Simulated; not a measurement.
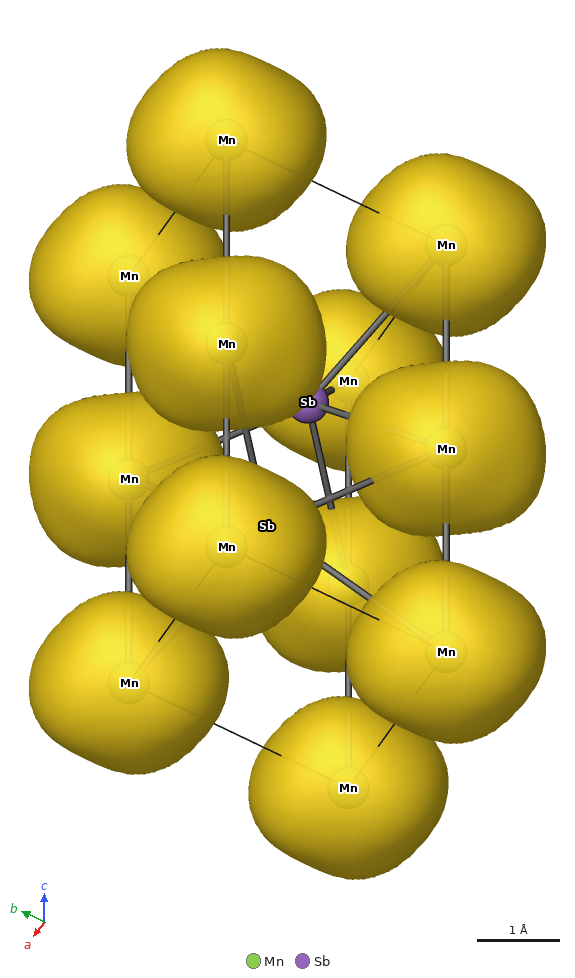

Figure. MnSb. Isosurface of the magnetisation density (up minus down) at +0.05 e/Å³ (yellow), seen at an oblique angle. Sticks mark near contacts.

Space group P6₃/mmc; computed pressure about −2 GPa in this cell; spin-polarised.

Computed with DFT, PBEsol, PAW with the program's default frozen-core files, scalar-relativistic.

Core electrons are frozen (PAW), and the valence fields are smoothed inside the atomic spheres.

### Describe the spin distribution.

The largest spin moments sit on Mn: +3.0 μB (×2) in one cell of 4 atoms, with smaller moments on other sites: Sb (up to −0.10 μB): parallel main moments (a ferromagnetic arrangement) in this solution. The cell of the calculation (4 atoms) carries 6.0 μB of net spin moment.

Time and hardware: the run behind this (4 atoms in its input) took 7.4 s of wall time on 2 threads of Intel Xeon Platinum 8488C (Sapphire Rapids), with a peak memory of 0.55 GiB. The host was shared, so the time is rough. The program was a development build.
